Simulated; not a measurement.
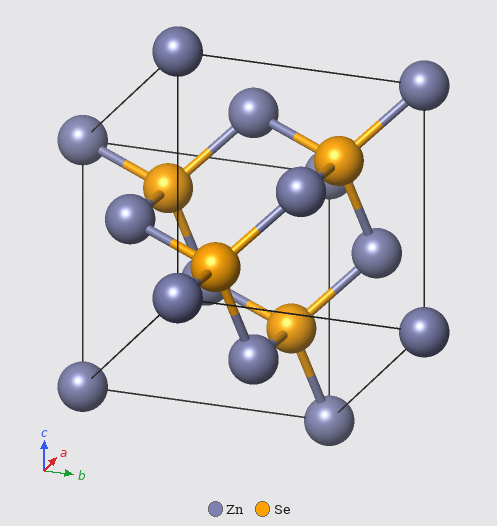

Ball-and-stick drawing of the structure, looking from a general direction. Atoms at the boundary of the conventional unit cell (the box) are drawn once for each face, edge or corner they touch. Cell: a = 5.633 Å, b = 5.633 Å, c = 5.633 Å, α = 90.00°, β = 90.00°, γ = 90.00°.

Explain the picture.

Formula: ZnSe. The structure has F-43m (No. 216) symmetry and a face-centred cubic lattice. The prototype is zinc blende (sphalerite type). It has 8 atoms to the cell (4 Zn, 4 Se). Zn bonds to four Se in a tetrahedral arrangement at about 2.4 Å. Se is coordinated by four Zn in a tetrahedral arrangement at about 2.4 Å. The bonds build a three-dimensional framework.

The initial geometry was a structure as deposited in the Crystallography Open Database. Earlier steps of the study may have refined or changed the cell and positions. The program was used for an electronic-structure calculation on it.

Time and hardware: a run of the PBEsol phonon calculation behind this took 9.2 min of wall time on one thread of Arm Neoverse V1, with a peak memory of 1.2 GiB. The host was shared, so the time is rough. The program was a development build.
